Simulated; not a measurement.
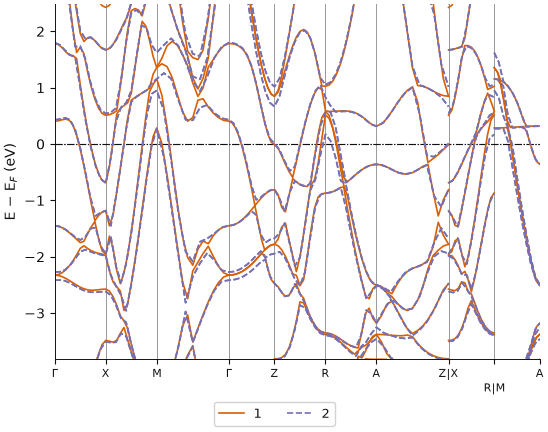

Band structures of TaRu, space group P4/mmm (No. 123), 2 atoms in the cell, by two methods on the same cell. Each is counted from its own Fermi level.

**Which curve is which? The methods: PBE, PBE+SOC.**

1 is PBE; 2 is PBE+SOC. PBE gives a metal and PBE+SOC gives a metal. Spin-orbit coupling splits levels that are degenerate without it.

Settings. PBE: DFT PBE, scalar-relativistic, plane waves, PAW, no spin polarisation, 18×18×16 k mesh, 420 eV cutoff, Gaussian smearing of 0.1 eV. PBE+SOC: DFT PBE, spin-orbit coupling, plane waves, PAW, 18×18×16 k mesh, 420 eV cutoff, Gaussian smearing of 0.1 eV.

Run times: of two timed runs behind this (inputs of 2 atoms), the shorter took 52 s of wall time and the longer 2.1 min, on one thread of Intel Xeon at 2.7 GHz. The hosts were shared, and the program was a development build.
